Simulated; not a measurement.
## Single-point calculation, with input and output: Mo₁₂HI

- system: Mo₁₂HI (slab, 14 atoms in the cell)
- method: DFT PBE+D3(BJ), scalar-relativistic, plane waves, PAW, no spin polarisation

The structure derives from an entry of the Crystallography Open Database. It belongs to a series of runs on one base structure; here: the whole at its places in the relaxed adsorbed structure.

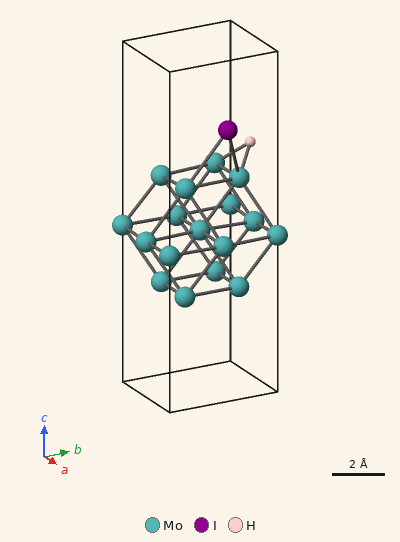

Figure 1. The structure as given in the input (ball-and-stick view of the cell of the calculation, with the vacuum cut short, seen slightly off an axis).

## Input
```yaml
crystal:
  lattice:
    - [5.4216946106, 0.0, 0.0]
    - [-1.8072315369, 5.1116226996, 0.0]
    - [0.0, 0.0, 24.1523951124]
  atoms:
    - { symbol: Mo, position: [0.25, 0.25, 0.3312300897] }
    - { symbol: Mo, position: [0.25, 0.75, 0.3312300897] }
    - { symbol: Mo, position: [0.75, 0.25, 0.3312300897] }
    - { symbol: Mo, position: [0.75, 0.75, 0.3312300897] }
    - { symbol: Mo, position: [0.5010209544, 0.4995948015, 0.4209203418] }
    - { symbol: Mo, position: [0.5015325131, -0.0015325131, 0.4184606905] }
    - { symbol: Mo, position: [0.0002167581, 0.4997832419, 0.4193648656] }
    - { symbol: Mo, position: [0.0004051985, -0.0010209544, 0.4209203418] }
    - { symbol: Mo, position: [0.7429065408, 0.7570934592, 0.5117345777] }
    - { symbol: Mo, position: [0.7536232751, 0.2545251666, 0.511034285] }
    - { symbol: Mo, position: [0.2454748334, 0.7463767249, 0.511034285] }
    - { symbol: Mo, position: [0.2537335419, 0.2462664581, 0.5077575735] }
    - { symbol: I, position: [0.9302993124, 0.5697006876, 0.6062141974] }
    - { symbol: H, position: [0.5605945445, 0.9394054555, 0.5551801552] }
basis:
  ecutwfc: 420
kpoints:
  mp_grid: { grid: [4, 4, 1] }
hamiltonian:
  xc: pbe
  dispersion: d3bj
scf:
  occupations: { method: gaussian, width: 0.1 }
output:
  forces: true
  eigenvalues: true
  write_density: true
  volumetric_format: npy
efield:
  axis: 3
  dipole_correction: true
  ramp_width: 0.04
```

Machine: 4 threads of AMD EPYC (Zen 5), 16 GiB of memory available, shared host.

Command:
```bash
dft run input.yaml --threads 4 --pin off --max-ram 12288MiB --backend cpu --events-out ev --progress --plain --runs-dir out
```

## Log
```
Engine: dft, x86_64-unknown-linux-gnu
Pseudopotentials: kind: paw
Pseudopotential: Mo, paw, valence charge 14, recommended cutoff 420 eV (normal), Mo.paw
Pseudopotential: I, paw, valence charge 17, recommended cutoff 420 eV (normal), I.paw
Pseudopotential: H, paw, valence charge 1, recommended cutoff 420 eV (normal), H.paw
Functional definition: PBE
  parameter kappa = 0.804
  parameter beta = 0.06672455060314922
  exchange = pbe_x(kappa = kappa, mu = beta*pi^2/3)
  correlation = pbe_c(beta = beta)
Crystal: 14 atoms, lattice volume = 669.351 Å³
Basis set: ecut = 420 eV, 13021 PW (Γ), exchange–correlation on 80×80×324 points (8 copies of the dense FFT grid, shifted against one another)
Bands: 112, of which v1, the nominal top of the filled ones, is band 93 counted from 1 (92 counted from 0)
Symmetry: 2 space group operations
Space group: Cm (ITA 8), of the structure as read, at distance tolerance 8.7e-5 Å
k-points: 7 of 16 (time reversal used)
Non-local potential: Mo, projectors of the file, l = 0: 3, l = 1: 2, l = 2: 2, l = 3: 1
Non-local potential: I, projectors of the file, l = 0: 2, l = 1: 2, l = 2: 2, l = 3: 2
Non-local potential: H, projectors of the file, l = 0: 2, l = 1: 1
PAW form: soft (Blöchl's): semilocal exchange-correlation on the pseudo side does not see the compensation charge
PAW one-centre angular grid: Mo, 590 points (default); XC on 64 Gauss nodes
PAW one-centre angular grid: I, 590 points (default); XC on 64 Gauss nodes
PAW one-centre angular grid: H, 110 points (default); XC on 64 Gauss nodes
Initial density: superposition of atomic densities (neutral atoms: chi_scale 0, normalization atom), corrected by the library's trained network
Initial wavefunctions: pseudopotential atomic-orbital guess
Functional: x = pbe(κ = 0.804, μ = 0.2195149727645171), c = pbe(β = 0.06672455060314922)
SCF iter   1: F=—  HF=-67000.380010 eV  |F-HF|=—  |Δ(HF+E_count)|=         —  Δρ=4.90e-3  dr2=4.90e-1  ethr=1.77e-3  p=0.164 e·Å  D=4.44e-2 V/Å  ΔV_dip=-1.07 eV  dr2_dipole=1.79e-1  V_vac-E_F(+/−)=3.63/4.71 eV  ⟨swp⟩=9.1  Hψ=3905  notcnv=0
efield: sawtooth ramp at fractional position 0.9487 (placed from the atoms, in the widest stretch of the axis that holds none; the zero of the levels goes with the place), width 0.0400; the density the first Hamiltonian is built on has a dipole p = 0.164 e·Å; the dipole correction subtracts the counter field D = 4.44e-2 V/Å, which shifts the + side's vacuum level by -1.07 eV against the − side's; the planar-averaged density in the ramp window peaks in size at 1.7e-5 e/Å³
preconditioner: auto → LDOS  [metal: Δε(μ)=0.022 eV  Ē_g=4.384 eV  σ=0.100 eV  W_gap=0.12  n_scr=116 (ndim 8)  ℏωp=12.8 eV  f_vac=0.606  D(μ)=12.04/eV (n_scr^D=74)  β→1.0]
SCF iter   2: F=—  HF=-67000.367822 eV  |F-HF|=—  |Δ(HF+E_count)|=   1.22e-2  Δρ=2.07e-3  dr2=3.76e-2  ethr=2.63e-4  p=0.102 e·Å  D=2.75e-2 V/Å  ΔV_dip=-0.66 eV  dr2_dipole=2.55e-4  V_vac-E_F(+/−)=3.98/4.64 eV  ⟨swp⟩=2.4  Hψ=1188  notcnv=0  defer=13
SCF iter   3: F=—  HF=-67000.363534 eV  |F-HF|=—  |Δ(HF+E_count)|=   4.29e-3  Δρ=7.91e-4  dr2=8.46e-3  ethr=2.02e-5  p=0.108 e·Å  D=2.93e-2 V/Å  ΔV_dip=-0.71 eV  dr2_dipole=2.22e-4  V_vac-E_F(+/−)=3.93/4.64 eV  ⟨swp⟩=3.1  Hψ=1652  notcnv=0  defer=13
SCF iter   4: F=—  HF=-67000.362264 eV  |F-HF|=—  |Δ(HF+E_count)|=   1.27e-3  Δρ=1.62e-4  dr2=3.84e-4  ethr=4.55e-6  p=0.105 e·Å  D=2.85e-2 V/Å  ΔV_dip=-0.69 eV  dr2_dipole=5.46e-5  V_vac-E_F(+/−)=3.95/4.64 eV  ⟨swp⟩=2.3  Hψ=1218  notcnv=0  defer=13
SCF iter   5: F=—  HF=-67000.362274 eV  |F-HF|=—  |Δ(HF+E_count)|=   1.05e-5  Δρ=5.81e-5  dr2=3.41e-5  ethr=2.06e-7  p=0.104 e·Å  D=2.82e-2 V/Å  ΔV_dip=-0.68 eV  dr2_dipole=2.74e-6  V_vac-E_F(+/−)=3.96/4.64 eV  ⟨swp⟩=2.4  Hψ=1274  notcnv=0  defer=13
SCF iter   6: F=—  HF=-67000.362959 eV  |F-HF|=—  |Δ(HF+E_count)|=   6.85e-4  Δρ=2.23e-5  dr2=4.90e-6  ethr=1.83e-8  p=0.104 e·Å  D=2.82e-2 V/Å  ΔV_dip=-0.68 eV  dr2_dipole=1.66e-8  V_vac-E_F(+/−)=3.96/4.64 eV  ⟨swp⟩=3.1  Hψ=1491  notcnv=0  defer=1
SCF iter   7: F=—  HF=-67000.362961 eV  |F-HF|=—  |Δ(HF+E_count)|=   2.71e-6  Δρ=6.39e-6  dr2=3.88e-7  ethr=2.63e-9  p=0.104 e·Å  D=2.82e-2 V/Å  ΔV_dip=-0.68 eV  dr2_dipole=8.23e-12  V_vac-E_F(+/−)=3.96/4.64 eV  ⟨swp⟩=2.0  Hψ=1190  notcnv=0  defer=1
SCF iter   8: F=-67000.362962 eV  HF=-67000.362962 eV  |F-HF|=1.07e-7  |Δ(HF+E_count)|=   5.01e-7  Δρ=2.71e-6  dr2=8.71e-8  ethr=5.38e-11  p=0.104 e·Å  D=2.82e-2 V/Å  ΔV_dip=-0.68 eV  dr2_dipole=3.81e-11  V_vac-E_F(+/−)=3.96/4.64 eV  ⟨swp⟩=14.7  Hψ=4049  notcnv=0
SCF 1 converged in 8 iterations: F = -67000.362962 eV  dr2 = 8.71e-8
  greatest PAW one-centre occupation: 0.999 electrons in one spin orbital (limit 2), on the I atom at site 12 (counted from 0), in its partial waves of l = 2
```

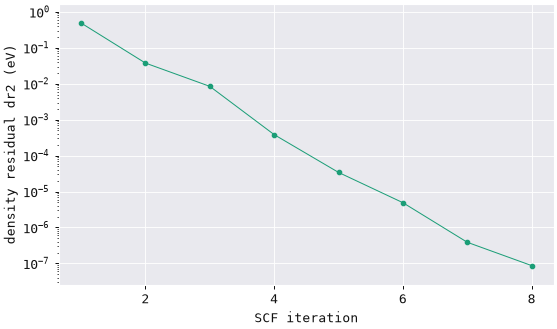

Figure 2. Convergence of the self-consistent field: density residual dr2 against the SCF iteration. The residual falls at every step.

```
SCF converged after 8 iterations
Free energy (F): -67000.362962 eV
Harris-Foulkes:  -67000.362962 eV  (|F-HF|=1.07e-7)
Internal energy: -67000.298531 eV  (E = F + TS)
E sigma→0 (E₀):  -67000.330746 eV
Entropy (-TS):   -0.064431 eV (-4.602 meV/atom)
Fermi energy:    3.592727 eV
Dipole field:    D = 0.028151 V/Å  (p = 0.104131 e·Å, saw-weighted, corrected)
Work function:   Φ+ = 3.9565 eV   Φ− = 4.6364 eV
Levels:          The Fermi level and band energies are counted from a zero that moves with the ramp; work functions are not
--- Per-component energies (eV) ---
  E_band       = -4029.836235
  E_kinetic    = 5492.621356
  E_local      = -229640.819694  (includes V_loc(G=0)·N_el)
  E_nonlocal   = 1632.206663
  E_hartree    = 111755.213568
  E_xc         = -2332.712789
  E_vxc        = -2879.841055  (∫ρ·V_xc dr)
  E_paw        = -43234.586734  (= ΣΔE_a)
  E_vpaw       = -2148.245940  (= ΣTr[D̂ρ^β])
  E_aug_tail   = -0.000598  (compensation charges beyond the density's cutoff)
  E_efield     = 0.001466  (sawtooth field / dipole correction)
  E_vefield    = 3.861684  (∫n·V_field dr)
  E_ewald      = 89334.212224
  E_disp       = -6.433993  (pairwise vdW)
  E_smearing   = -0.064431  (= −TS)
  E_closure    = -0.000000  (closes the sum)
  Σ components = -67000.362962   (vs F -67000.362962, Δ=0.00e0)
--- Forces (eV/Å), atoms counted from 1 ---
  atom   1  Mo    -0.03248856     0.02297288    -0.13836553
  atom   2  Mo     0.03813841     0.01877576     0.08720514
  atom   3  Mo    -0.00498916    -0.04221582     0.08720514
  atom   4  Mo     0.01856074    -0.01312443    -0.06861344
  atom   5  Mo     0.01013808     0.02541327    -0.00506340
  atom   6  Mo     0.01778359    -0.01257490    -0.02207210
  atom   7  Mo    -0.01177820     0.00832845    -0.00839638
  atom   8  Mo    -0.02058050    -0.01802937    -0.00506340
  atom   9  Mo    -0.01613501     0.01140918     0.02365635
  atom  10  Mo    -0.00616444    -0.02178809     0.00267745
  atom  11  Mo     0.01848719     0.01307458     0.00267745
  atom  12  Mo    -0.01537403     0.01087108     0.03090428
  atom  13  I      0.00371467    -0.00262667    -0.00230311
  atom  14  H      0.00068523    -0.00048453     0.01554491
  max |Σ_I F_I| component: 6.65e-6 eV/Å
--- Band table (eV; the first three rows and the last of 7) ---
  k-point 0: bands = ["-57.6734", "-57.4750", "-57.4654", "-57.4534", "-57.4026", "-57.3522", "-57.3440", "-57.3238", "-57.2515", "-57.2485", "-57.2174", "-57.1306", "-42.6515", "-42.6375", "-42.6370", "-42.5849", "-42.5849", "-32.3978", "-32.3755", "-32.3740", "-32.2448", "-32.2124", "-32.2032", "-32.0754", "-31.9817", "-31.9469", "-31.8985", "-31.8807", "-31.8080", "-31.5975", "-31.5365", "-31.4700", "-31.4568", "-31.4118", "-31.3913", "-31.3787", "-31.3768", "-31.3546", "-31.3494", "-31.3151", "-31.0458", "-31.0354", "-31.0175", "-31.0137", "-31.0013", "-30.9959", "-30.9688", "-30.9117", "-30.8440", "-30.8405", "-30.8108", "-30.8094", "-30.7314", "-10.2784", "-3.3554", "-2.4961", "-1.8761", "-1.6591", "-1.4996", "-1.4612", "-1.4063", "-1.2803", "-1.2657", "-1.2295", "-0.9090", "-0.6878", "-0.4941", "-0.4424", "-0.0189", "0.0318", "0.2917", "0.3869", "0.4307", "0.4919", "0.5436", "0.7921", "0.8177", "0.9916", "1.0274", "1.2412", "1.9957", "2.0117", "2.2794", "2.4991", "2.6033", "2.7122", "2.7750", "3.2224", "3.7198", "3.7559", "4.1219", "4.3541", "4.6895", "4.8286", "4.8512", "4.9299", "4.9334", "4.9839", "4.9894", "5.1545", "5.1748", "5.2905", "5.3075", "5.3526", "5.3850", "5.4882", "5.5399", "5.6399", "5.7179", "5.9094", "5.9994", "6.2600"]
  k-point 1: bands = ["-57.6456", "-57.5022", "-57.4588", "-57.4391", "-57.4121", "-57.3528", "-57.3369", "-57.3135", "-57.2651", "-57.2331", "-57.2326", "-57.1483", "-42.6515", "-42.6375", "-42.6370", "-42.5849", "-42.5849", "-32.3367", "-32.2896", "-32.2492", "-32.1831", "-32.1632", "-32.1222", "-32.0209", "-31.9435", "-31.9252", "-31.8373", "-31.8134", "-31.7835", "-31.6735", "-31.5810", "-31.5451", "-31.5059", "-31.4650", "-31.4133", "-31.3957", "-31.3351", "-31.3118", "-31.2677", "-31.2313", "-31.1869", "-31.1104", "-31.0988", "-31.0770", "-31.0415", "-31.0064", "-30.9858", "-30.9474", "-30.9243", "-30.9136", "-30.8770", "-30.8108", "-30.7846", "-10.2659", "-2.9939", "-2.1375", "-1.6747", "-1.2916", "-1.2363", "-1.1764", "-1.0671", "-1.0349", "-0.9563", "-0.8334", "-0.7097", "-0.4245", "-0.3139", "-0.2815", "-0.0046", "0.3164", "0.4104", "0.5002", "0.6186", "0.6620", "0.6975", "0.7983", "0.9073", "1.0228", "1.2861", "1.3332", "1.7245", "1.8648", "1.9018", "1.9559", "2.1026", "2.4754", "2.8162", "3.0701", "3.1816", "3.4373", "3.4915", "3.5836", "3.9691", "4.0366", "4.2482", "4.6149", "4.6570", "4.6983", "4.7766", "4.8324", "4.9835", "5.1002", "5.1622", "5.2206", "5.2589", "5.3332", "5.3974", "5.4964", "5.6159", "5.6928", "5.7442", "5.8781"]
  k-point 2: bands = ["-57.5798", "-57.5722", "-57.4411", "-57.4320", "-57.4031", "-57.3834", "-57.3035", "-57.2990", "-57.2845", "-57.2622", "-57.1931", "-57.1887", "-42.6515", "-42.6375", "-42.6370", "-42.5849", "-42.5849", "-32.2380", "-32.2251", "-32.0993", "-32.0791", "-32.0679", "-32.0372", "-31.9612", "-31.9398", "-31.9308", "-31.9261", "-31.6977", "-31.6666", "-31.6221", "-31.6041", "-31.5645", "-31.4926", "-31.4458", "-31.4313", "-31.4263", "-31.3518", "-31.3343", "-31.3284", "-31.3257", "-31.3130", "-31.1834", "-31.1610", "-31.0951", "-31.0857", "-31.0736", "-31.0548", "-31.0406", "-31.0249", "-30.9342", "-30.8760", "-30.8115", "-30.8022", "-10.2534", "-2.5377", "-1.6489", "-1.4599", "-1.2963", "-0.9416", "-0.6640", "-0.6150", "-0.5432", "-0.3657", "-0.3451", "-0.3159", "-0.2446", "-0.2134", "0.0643", "0.1016", "0.1455", "0.5057", "0.5638", "0.7113", "0.7705", "0.8548", "0.9032", "1.0607", "1.1603", "1.2325", "1.2890", "1.4295", "1.4592", "2.1001", "2.1905", "2.2883", "2.3019", "2.3713", "2.5160", "2.6558", "2.8416", "2.9208", "2.9552", "3.2236", "3.5599", "3.8801", "3.9472", "4.0635", "4.1664", "4.2217", "4.5773", "4.6180", "4.7667", "4.8504", "4.8856", "4.9840", "5.1086", "5.1959", "5.2342", "5.3018", "5.3220", "5.3801", "5.4871"]
  k-point 6: bands = ["-57.5468", "-57.5320", "-57.4774", "-57.4615", "-57.3596", "-57.3431", "-57.3356", "-57.3075", "-57.2510", "-57.2501", "-57.2416", "-57.2411", "-42.6515", "-42.6375", "-42.6370", "-42.5849", "-42.5849", "-32.0929", "-32.0518", "-32.0289", "-32.0165", "-31.9700", "-31.9678", "-31.7567", "-31.7435", "-31.6843", "-31.6772", "-31.6218", "-31.6115", "-31.6108", "-31.5455", "-31.4894", "-31.4732", "-31.4692", "-31.4530", "-31.4427", "-31.4423", "-31.4196", "-31.4019", "-31.3523", "-31.3449", "-31.3350", "-31.3222", "-31.2914", "-31.2154", "-31.1404", "-31.1403", "-31.0934", "-31.0871", "-31.0743", "-31.0579", "-30.9942", "-30.9902", "-10.2390", "-2.3710", "-1.4318", "-1.1141", "-0.8573", "-0.7323", "-0.6077", "-0.4494", "-0.2820", "-0.1208", "-0.1199", "0.0864", "0.1250", "0.2513", "0.3482", "0.5284", "0.5971", "0.6686", "0.6913", "0.9309", "1.0120", "1.0534", "1.1193", "1.3697", "1.5912", "1.6080", "1.6306", "2.0339", "2.1372", "2.2365", "2.2474", "2.3343", "2.3581", "2.5193", "2.7331", "2.7580", "2.8122", "2.8374", "2.8421", "2.8612", "2.9365", "3.1188", "3.3587", "3.7444", "3.8023", "3.8811", "3.9097", "3.9755", "4.0682", "4.1209", "4.2349", "4.3951", "4.4797", "4.6385", "4.6633", "4.7755", "4.8702", "5.4706", "5.7461"]
```

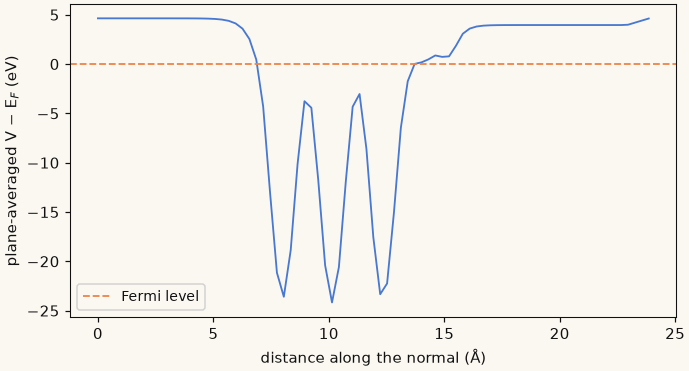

Figure 3. Plane average of the electrostatic potential energy of an electron across the cell, from the Fermi level. The vacuum level lies 3.96 eV above the Fermi level on the upper side and 4.64 eV on the lower.

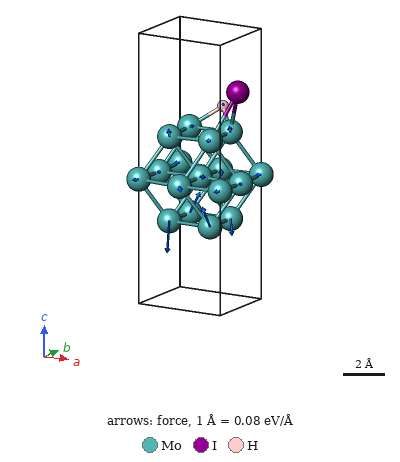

Figure 4. Forces on the atoms as blue arrows (ball-and-stick view of the cell of the calculation, with the vacuum cut short, seen slightly off an axis); the smallest are left out. The largest act on Mo1 (0.14 eV/Å); Mo2, Mo3 (0.10 eV/Å); Mo4 (0.07 eV/Å). Atoms are counted from 1 in the order of the input and aren't labelled in the picture. The geometry is not a stationary point of this energy.

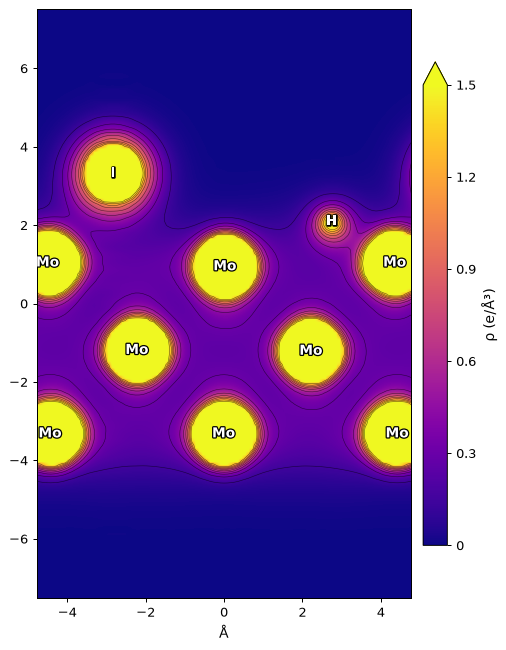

Figure 5. Valence pseudo-density on the (110) plane of the calculation cell, a cut from vacuum to vacuum. Mo–H (1.93 Å): ρ is about 0.72 e/Å³ halfway, with its minimum of 0.48 e/Å³ about 1.2 Å from Mo. Mo–I (2.82 Å): ρ at the midpoint is about 0.35 e/Å³. The density dies away to nearly zero in the vacuum. In a PAW calculation such maps are meaningful between the atoms, not at the nuclei.

## Results in brief

- outcome: converged
- electrons treated: 186
- free energy: −67000.3630 eV
- work function, top face: 3.96 eV
- work function, bottom face: 4.64 eV
- Fermi energy: 3.593 eV
- gap on the k-point mesh: none (metallic)
- work function (upper face): 3.96 eV
- largest force (length of the vector): 0.144 eV/Å
- wall time: 5.3 s (CPU time 19 s)
- peak memory: 1.7 GiB
